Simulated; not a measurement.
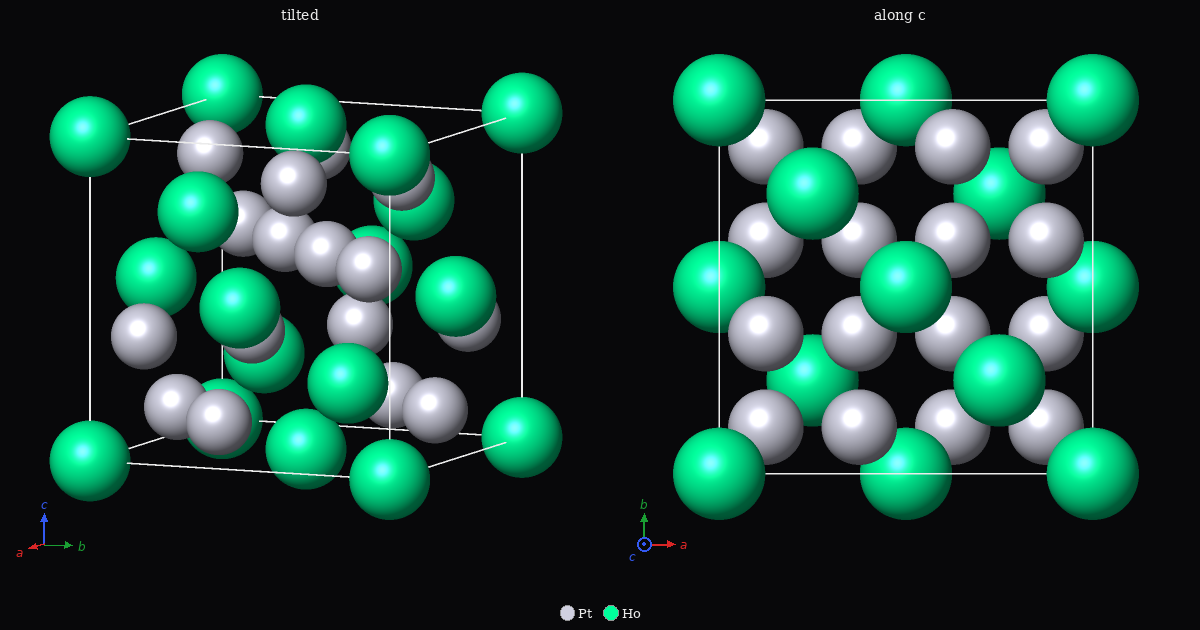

Crystal structure, spheres-only style, seen slightly off an axis and along the c axis. The conventional unit cell is drawn as a box.

What ratio of elements does the structure have?

Answer. HoPt$_{2}$. The cell holds 8 Ho, 16 Pt, counting shared atoms by their share.

State the lattice type.

Answer. Face-centred cubic.

State the space group and its number.

Answer. Fd-3m (No. 227), with Pt on 16d and Ho on 8a.

Which known structure type is this?

Answer. Cubic Laves phase (C15, MgCu₂ type).

The picture shows a structure as deposited in the Crystallography Open Database, scaled to 96.2 % of the listed volume; the geometry isn't optimised. It was run through an electronic-structure code as a DFT input.

At this level of theory the cell isn't at rest (compressed, at 16 GPa), so its distances can differ from those at equilibrium, the more so the softer the solid.

Timing: the run behind this (6 atoms in its input) took 10 min of wall time on one thread (processor not recorded). The program was a development build.
